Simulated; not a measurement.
# Ni$_{12}$N: geometry relaxation (part 1 of 3)

Ni$_{12}$N (slab, 13 atoms in the cell), computed with DFT PBE, scalar-relativistic, plane waves, PAW, PAW set soft_1, spin-polarised.

The structure derives from an entry of the Crystallography Open Database. The input holds or restrains some coordinates. Forces given for the steps count only the free coordinates.

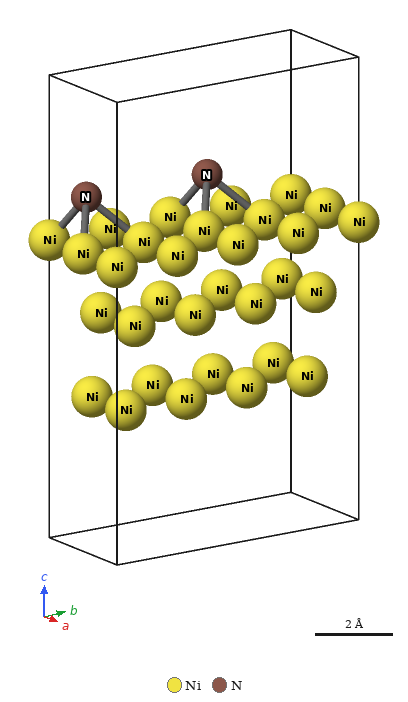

The input geometry (ball-and-stick view of the 1 × 2 repeat of the cell, with the vacuum cut short, seen slightly off an axis; bonded neighbours outside the cell are drawn too). An atom can appear more than once, as a periodic image.

## Input
```yaml
crystal:
  lattice:
    - [4.9764658027, 0.0, 0.0]
    - [-2.4882329014, 4.3097458062, 0.0]
    - [0.0, 0.0, 19.4896931242]
  atoms:
    - { symbol: Ni, position: [0.3333333333, 0.1666666667, 0.2052366846], spin: 0.83 }
    - { symbol: Ni, position: [0.3333333333, 0.6666666667, 0.2052366846], spin: 0.83 }
    - { symbol: Ni, position: [0.8333333333, 0.1666666667, 0.2052366846], spin: 0.83 }
    - { symbol: Ni, position: [0.8333333333, 0.6666666667, 0.2052366846], spin: 0.83 }
    - { symbol: Ni, position: [0.1666666667, 0.3333333333, 0.3075879373], spin: 0.89 }
    - { symbol: Ni, position: [0.1666666667, 0.8333333333, 0.3075879373], spin: 0.89 }
    - { symbol: Ni, position: [0.6666666667, 0.3333333333, 0.3075879373], spin: 0.89 }
    - { symbol: Ni, position: [0.6666666667, 0.8333333333, 0.3075879373], spin: 0.89 }
    - { symbol: Ni, position: [0.0, 0.0, 0.4099445319], spin: 0.83 }
    - { symbol: Ni, position: [0.0, 0.5, 0.4099445319], spin: 0.83 }
    - { symbol: Ni, position: [0.5, 0.0, 0.4099445319], spin: 0.83 }
    - { symbol: Ni, position: [0.5, 0.5, 0.4099445319], spin: 0.83 }
    - { symbol: "N", position: [0.25, 0.1666666667, 0.4721198184], spin: 3.0 }
basis:
  ecutwfc: 420
kpoints:
  mp_grid: { grid: [6, 6, 1] }
hamiltonian:
  xc: pbe
  pseudopotentials: { kind: paw, paw: { folder: soft_1 } }
scf:
  occupations: { method: gaussian, width: 0.1 }
output:
  forces: true
  eigenvalues: true
  populations: true
  write_density: true
  write_potential: true
  elf: true
  volumetric_format: npy
magnetization:
  spin_polarized: true
relax:
  adjacent_minimum: "off"
  f_tol: 0.025
  max_steps: 16
  constraints:
    - { sites: [0, 1, 2, 3, 4, 5, 6, 7, 8, 9, 10, 11] }
    - { sites: [12], fix: xy }
efield:
  axis: 3
  dipole_correction: true
  ramp_width: 0.04
```

Launched with:
```bash
dft run input.yaml --threads 8 --pin off --max-ram 22528MiB --backend cpu --events-out ev --progress --plain --runs-dir out
```

## The program's output
```
Engine: dft, aarch64-unknown-linux-gnu
Pseudopotentials: kind: paw
Pseudopotential: Ni, paw, valence charge 18, recommended cutoff 420 eV (normal), [file]
Pseudopotential: N, paw, valence charge 5, recommended cutoff 420 eV (normal), [file]
Functional definition: PBE
  parameter kappa = 0.804
  parameter beta = 0.06672455060314922
  exchange = pbe_x(kappa = kappa, mu = beta*pi^2/3)
  correlation = pbe_c(beta = beta)
Crystal: 13 atoms, lattice volume = 418.001 Å³
Basis set: ecut = 420 eV, 8195 PW (Γ), exchange–correlation on 72×72×270 points (8 copies of the dense FFT grid, shifted against one another)
Bands: 141, of which v1, the nominal top of the filled ones, is band 111 counted from 1 (110 counted from 0)
Symmetry: 1 space group operations
k-points: 20 of 36 (time reversal used)
Non-local potential: Ni, projectors of the file, l = 0: 3, l = 1: 2, l = 2: 3, l = 3: 1
Non-local potential: N, projectors of the file, l = 0: 2, l = 1: 2, l = 2: 1
PAW form: soft (Blöchl's): semilocal exchange-correlation on the pseudo side does not see the compensation charge
PAW one-centre angular grid: Ni, 590 points (default); XC on 64 Gauss nodes
PAW one-centre angular grid: N, 110 points (default); XC on 64 Gauss nodes
Initial density: superposition of atomic densities (neutral atoms: chi_scale 0, normalization atom)
Starting moments: Σ|m| = 13.2 μB on 13 of 13 sites
Initial wavefunctions: pseudopotential atomic-orbital guess
Functional: x = pbe(κ = 0.804, μ = 0.2195149727645171), c = pbe(β = 0.06672455060314922)
SCF iter   1: F=—  HF=-70441.312624 eV  |F-HF|=—  |Δ(HF+E_count)|=         —  Δρ=3.34e-2 (↑2.60e-2 ↓3.34e-2)  dr2=1.05e1  dr2_m=2.03e0  M=10.474 μB ∫|m|=11.102 μB  β_m=1.00  ethr=3.10e-3  p=0.000 e·Å  D=3.21e-6 V/Å  ΔV_dip=-0.00 eV  dr2_dipole=1.42e-1  V_vac-E_F(+/−)=7.13/7.13 eV  ⟨swp⟩=9.2  Hψ=28602  notcnv=0  defer=281
Mixer restart at iter 1: flushing history
efield: sawtooth ramp at fractional position 0.8187 (placed from the atoms, in the widest stretch of the axis that holds none; the zero of the levels goes with the place), width 0.0400; the density the first Hamiltonian is built on has a dipole p = 0.000 e·Å; the dipole correction subtracts the counter field D = 3.21e-6 V/Å, which shifts the + side's vacuum level by -0.00 eV against the − side's; the planar-averaged density in the ramp window peaks in size at 5.6e-6 e/Å³
preconditioner: auto → LDOS  [metal: Δε(μ)=0.006 eV  Ē_g=7.892 eV  σ=0.100 eV  W_gap=0.03  n_scr=92 (ndim 8)  ℏωp=20.3 eV  f_vac=0.603  D(μ)=21.56/eV (n_scr^D=216)]
spin=Collinear: LDOS preconditioning applied to the charge; magnetization (m = ρ↑ − ρ↓) channel mixes plain (no charge-response kernel on spin).
SCF iter   2: F=—  HF=-70444.869996 eV  |F-HF|=—  |Δ(HF+E_count)|=    3.56e0  Δρ=1.29e-2 (↑1.29e-2 ↓1.24e-2)  dr2=1.53e0  dr2_m=2.12e-1  M=10.063 μB ∫|m|=11.066 μB  β_m=0.35  ethr=3.10e-3  p=-0.006 e·Å  D=-2.68e-3 V/Å  ΔV_dip=0.05 eV  dr2_dipole=8.14e-3  V_vac-E_F(+/−)=6.35/6.30 eV  ⟨swp⟩=2.5  Hψ=9277  notcnv=0  defer=719
density mixer auto → msr1: a metal under ldos (density of states about μ 3.32 of a free-electron gas's, 92 screened modes)
SCF iter   3: F=—  HF=-70450.075280 eV  |F-HF|=—  |Δ(HF+E_count)|=    5.21e0  Δρ=6.78e-3 (↑5.96e-3 ↓6.78e-3)  dr2=2.80e-1  dr2_m=7.71e-2  M=9.832 μB ∫|m|=10.897 μB  β_m=0.44  ethr=6.92e-4  p=-0.028 e·Å  D=-1.23e-2 V/Å  ΔV_dip=0.24 eV  dr2_dipole=1.18e-3  V_vac-E_F(+/−)=6.01/5.77 eV  ⟨swp⟩=3.0  Hψ=9219  notcnv=0  defer=729
SCF iter   4: F=—  HF=-70453.547521 eV  |F-HF|=—  |Δ(HF+E_count)|=         —  Δρ=1.35e-2 (↑1.35e-2 ↓1.18e-2)  dr2=3.82e-1  dr2_m=5.48e-1  M=8.936 μB ∫|m|=10.148 μB  β_m=1.00  ethr=1.27e-4  p=-0.056 e·Å  D=-2.42e-2 V/Å  ΔV_dip=0.47 eV  dr2_dipole=3.46e-4  V_vac-E_F(+/−)=5.44/4.96 eV  ⟨swp⟩=2.5  Hψ=10209  notcnv=0  defer=743  κ⁻¹=6.2e-2(r=2)
SCF iter   5: F=—  HF=-70454.655894 eV  |F-HF|=—  |Δ(HF+E_count)|=    1.11e0  Δρ=1.10e-2 (↑1.10e-2 ↓9.60e-3)  dr2=7.35e-1  dr2_m=3.18e-1  M=7.969 μB ∫|m|=9.063 μB  β_m=0.44  ethr=2.26e-5  p=-0.062 e·Å  D=-2.68e-2 V/Å  ΔV_dip=0.52 eV  dr2_dipole=4.18e-2  V_vac-E_F(+/−)=5.31/4.79 eV  ⟨swp⟩=3.0  Hψ=13019  notcnv=0  defer=743
SCF iter   6: F=—  HF=-70454.277550 eV  |F-HF|=—  |Δ(HF+E_count)|=   3.78e-1  Δρ=7.70e-3 (↑6.53e-3 ↓7.70e-3)  dr2=8.17e-2  dr2_m=1.85e-1  M=7.802 μB ∫|m|=8.806 μB  β_m=0.72  ethr=2.26e-5  p=-0.060 e·Å  D=-2.58e-2 V/Å  ΔV_dip=0.50 eV  dr2_dipole=1.18e-2  V_vac-E_F(+/−)=5.64/5.14 eV  ⟨swp⟩=2.4  Hψ=11424  notcnv=0  defer=767
SCF iter   7: F=—  HF=-70454.749066 eV  |F-HF|=—  |Δ(HF+E_count)|=   4.72e-1  Δρ=5.22e-3 (↑3.69e-3 ↓5.22e-3)  dr2=2.94e-2  dr2_m=6.88e-2  M=7.110 μB ∫|m|=8.108 μB  β_m=0.86  ethr=2.26e-5  p=-0.089 e·Å  D=-3.86e-2 V/Å  ΔV_dip=0.75 eV  dr2_dipole=2.02e-5  V_vac-E_F(+/−)=5.89/5.14 eV  ⟨swp⟩=2.5  Hψ=10535  notcnv=0  defer=767
SCF iter   8: F=—  HF=-70454.777495 eV  |F-HF|=—  |Δ(HF+E_count)|=   2.84e-2  Δρ=2.58e-3 (↑2.58e-3 ↓2.06e-3)  dr2=4.41e-2  dr2_m=2.93e-3  M=6.780 μB ∫|m|=7.787 μB  β_m=0.82  ethr=1.33e-5  p=-0.104 e·Å  D=-4.49e-2 V/Å  ΔV_dip=0.87 eV  dr2_dipole=3.78e-5  V_vac-E_F(+/−)=5.96/5.09 eV  ⟨swp⟩=3.1  Hψ=12105  notcnv=0  defer=765
SCF iter   9: F=—  HF=-70454.774356 eV  |F-HF|=—  |Δ(HF+E_count)|=   3.14e-3  Δρ=1.77e-3 (↑1.14e-3 ↓1.77e-3)  dr2=1.86e-2  dr2_m=1.38e-3  M=6.750 μB ∫|m|=7.748 μB  β_m=0.72  ethr=1.33e-5  p=-0.104 e·Å  D=-4.48e-2 V/Å  ΔV_dip=0.87 eV  dr2_dipole=4.28e-4  V_vac-E_F(+/−)=5.96/5.08 eV  ⟨swp⟩=2.3  Hψ=10977  notcnv=0  defer=763
SCF iter  10: F=—  HF=-70454.770207 eV  |F-HF|=—  |Δ(HF+E_count)|=   4.15e-3  Δρ=9.23e-4 (↑4.08e-4 ↓9.23e-4)  dr2=4.18e-3  dr2_m=3.73e-4  M=6.756 μB ∫|m|=7.749 μB  β_m=0.65  ethr=8.42e-6  p=-0.100 e·Å  D=-4.32e-2 V/Å  ΔV_dip=0.84 eV  dr2_dipole=3.32e-6  V_vac-E_F(+/−)=5.93/5.09 eV  ⟨swp⟩=2.1  Hψ=8843  notcnv=0  defer=763
SCF iter  11: F=—  HF=-70454.769260 eV  |F-HF|=—  |Δ(HF+E_count)|=   9.47e-4  Δρ=3.48e-4 (↑2.08e-4 ↓3.48e-4)  dr2=4.53e-4  dr2_m=1.85e-4  M=6.756 μB ∫|m|=7.748 μB  β_m=0.70  ethr=1.89e-6  p=-0.100 e·Å  D=-4.35e-2 V/Å  ΔV_dip=0.85 eV  dr2_dipole=2.36e-5  V_vac-E_F(+/−)=5.93/5.08 eV  ⟨swp⟩=2.0  Hψ=7668  notcnv=0  defer=763
SCF iter  12: F=—  HF=-70454.769260 eV  |F-HF|=—  |Δ(HF+E_count)|=   5.46e-7  Δρ=2.03e-4 (↑1.09e-4 ↓2.03e-4)  dr2=2.27e-4  dr2_m=1.57e-5  M=6.763 μB ∫|m|=7.750 μB  β_m=0.57  ethr=2.05e-7  p=-0.099 e·Å  D=-4.29e-2 V/Å  ΔV_dip=0.84 eV  dr2_dipole=6.10e-8  V_vac-E_F(+/−)=5.91/5.08 eV  ⟨swp⟩=3.0  Hψ=11303  notcnv=0  defer=763
SCF iter  13: F=—  HF=-70454.769229 eV  |F-HF|=—  |Δ(HF+E_count)|=   3.12e-5  Δρ=3.93e-5 (↑2.73e-5 ↓3.93e-5)  dr2=3.28e-6  dr2_m=2.99e-6  M=6.762 μB ∫|m|=7.749 μB  β_m=0.66  ethr=1.03e-7  p=-0.099 e·Å  D=-4.29e-2 V/Å  ΔV_dip=0.84 eV  dr2_dipole=4.48e-9  V_vac-E_F(+/−)=5.91/5.08 eV  ⟨swp⟩=2.5  Hψ=9168  notcnv=0  defer=763
SCF iter  14: F=-70454.769232 eV  HF=-70454.769243 eV  |F-HF|=1.03e-5  |Δ(HF+E_count)|=   1.40e-5  Δρ=6.01e-5 (↑1.75e-5 ↓6.01e-5)  dr2=1.51e-5  dr2_m=2.61e-6  M=6.759 μB ∫|m|=7.747 μB  ethr=1.48e-9  p=-0.099 e·Å  D=-4.29e-2 V/Å  ΔV_dip=0.84 eV  dr2_dipole=6.44e-8  V_vac-E_F(+/−)=5.92/5.08 eV  ⟨swp⟩=21.6  Hψ=59095  notcnv=0
SCF 1 converged in 14 iterations: F = -70454.769232 eV  dr2 = 1.51e-5
  greatest PAW one-centre occupation: 1.001 electrons in one spin orbital (limit 2), on the Ni atom at site 9 (counted from 0), in its partial waves of l = 1
relax step   1: F+E_penalty+E_count = -70454.76923232 eV  Δ(F+E_penalty+E_count) = +0.000e0 eV  max|allowed force component| = 4.831e-1 eV/Å  Δτ_max = 0.0000 Å  (14 SCF iters, dr2 threshold 1.56e-5 eV, accepted)
Initial density: handed on by an earlier stage of this run
Starting moments: Σ|m| = 13.2 μB on 13 of 13 sites; this step starts from the density that it was given
Initial wavefunctions: those handed on with the density
iter 1 solved again at ethr=6.94e-7 eV; its pass at ethr=3.10e-3 eV (dr2=1.53e-3 eV) is discarded
SCF iter   1: F=—  HF=-70454.771628 eV  |F-HF|=—  |Δ(HF+E_count)|=         —  Δρ=5.84e-4 (↑5.84e-4 ↓5.58e-4)  dr2=1.52e-3  dr2_m=1.04e-3  M=6.727 μB ∫|m|=7.722 μB  β_m=1.00  ethr=6.94e-7  p=-0.099 e·Å  D=-4.29e-2 V/Å  ΔV_dip=0.84 eV  dr2_dipole=4.63e-4  V_vac-E_F(+/−)=5.91/5.07 eV  ⟨swp⟩=2.0  Hψ=14098  notcnv=0  defer=97
efield: sawtooth ramp at fractional position 0.8187 (handed on by an earlier solve), width 0.0400; the density the first Hamiltonian is built on has a dipole p = -0.099 e·Å; the dipole correction subtracts the counter field D = -4.29e-2 V/Å, which shifts the + side's vacuum level by +0.84 eV against the − side's; the planar-averaged density in the ramp window peaks in size at 5.5e-6 e/Å³
preconditioner: auto → LDOS  [metal: Δε(μ)=0.006 eV  Ē_g=7.715 eV  σ=0.100 eV  W_gap=0.03  n_scr=40 (ndim 8)  ℏωp=20.3 eV  f_vac=0.618  D(μ)=24.35/eV (n_scr^D=254)]
spin=Collinear: LDOS preconditioning applied to the charge; magnetization (m = ρ↑ − ρ↓) channel mixes plain (no charge-response kernel on spin).
SCF iter   2: F=—  HF=-70454.772299 eV  |F-HF|=—  |Δ(HF+E_count)|=   6.71e-4  Δρ=1.95e-4 (↑1.46e-4 ↓1.95e-4)  dr2=6.42e-4  dr2_m=3.19e-5  M=6.730 μB ∫|m|=7.723 μB  β_m=0.33  ethr=6.86e-7  p=-0.098 e·Å  D=-4.26e-2 V/Å  ΔV_dip=0.83 eV  dr2_dipole=2.05e-4  V_vac-E_F(+/−)=5.90/5.07 eV  ⟨swp⟩=2.1  Hψ=7228  notcnv=0  defer=213
density mixer auto → msr1: a metal under ldos (density of states about μ 3.36 of a free-electron gas's, 92 screened modes)
SCF iter   3: F=—  HF=-70454.772318 eV  |F-HF|=—  |Δ(HF+E_count)|=   1.93e-5  Δρ=1.42e-4 (↑1.08e-4 ↓1.42e-4)  dr2=1.78e-4  dr2_m=4.06e-5  M=6.733 μB ∫|m|=7.724 μB  β_m=0.63  ethr=2.91e-7  p=-0.098 e·Å  D=-4.24e-2 V/Å  ΔV_dip=0.83 eV  dr2_dipole=5.94e-5  V_vac-E_F(+/−)=5.90/5.07 eV  ⟨swp⟩=2.0  Hψ=7298  notcnv=0  defer=270
SCF iter   4: F=—  HF=-70454.772417 eV  |F-HF|=—  |Δ(HF+E_count)|=   9.89e-5  Δρ=5.59e-5 (↑5.59e-5 ↓4.32e-5)  dr2=2.02e-5  dr2_m=2.36e-6  M=6.737 μB ∫|m|=7.725 μB  β_m=0.56  ethr=8.07e-8  p=-0.097 e·Å  D=-4.21e-2 V/Å  ΔV_dip=0.82 eV  dr2_dipole=3.34e-9  V_vac-E_F(+/−)=5.90/5.08 eV  ⟨swp⟩=2.0  Hψ=7764  notcnv=0  defer=175
SCF iter   5: F=—  HF=-70454.772420 eV  |F-HF|=—  |Δ(HF+E_count)|=   3.34e-6  Δρ=2.52e-5 (↑2.52e-5 ↓2.47e-5)  dr2=2.84e-6  dr2_m=1.11e-6  M=6.737 μB ∫|m|=7.725 μB  β_m=0.54  ethr=9.15e-9  p=-0.097 e·Å  D=-4.21e-2 V/Å  ΔV_dip=0.82 eV  dr2_dipole=1.42e-8  V_vac-E_F(+/−)=5.90/5.08 eV  ⟨swp⟩=2.2  Hψ=9850  notcnv=0  defer=149
SCF iter   6: F=-70454.772415 eV  HF=-70454.772425 eV  |F-HF|=9.74e-6  |Δ(HF+E_count)|=   4.52e-6  Δρ=3.82e-5 (↑9.90e-6 ↓3.82e-5)  dr2=1.02e-5  dr2_m=1.28e-6  M=6.735 μB ∫|m|=7.723 μB  ethr=1.28e-9  p=-0.097 e·Å  D=-4.21e-2 V/Å  ΔV_dip=0.82 eV  dr2_dipole=1.79e-6  V_vac-E_F(+/−)=5.90/5.08 eV  ⟨swp⟩=14.8  Hψ=53067  notcnv=0
SCF 2 converged in 6 iterations: F = -70454.772415 eV  dr2 = 1.02e-5
relax step   2: F+E_penalty+E_count = -70454.77241503 eV  Δ(F+E_penalty+E_count) = -3.183e-3 eV  max|allowed force component| = 3.208e-1 eV/Å  Δτ_max = 0.0079 Å  (6 SCF iters, dr2 threshold 1.46e-5 eV, accepted)
```

Cost: the PBE relaxation behind this (13 atoms in its input) took 6.2 min of wall time on 8 threads of Arm Neoverse N1, with a peak memory of 3.3 GiB. The host was shared, so the time is rough. The program was a development build.
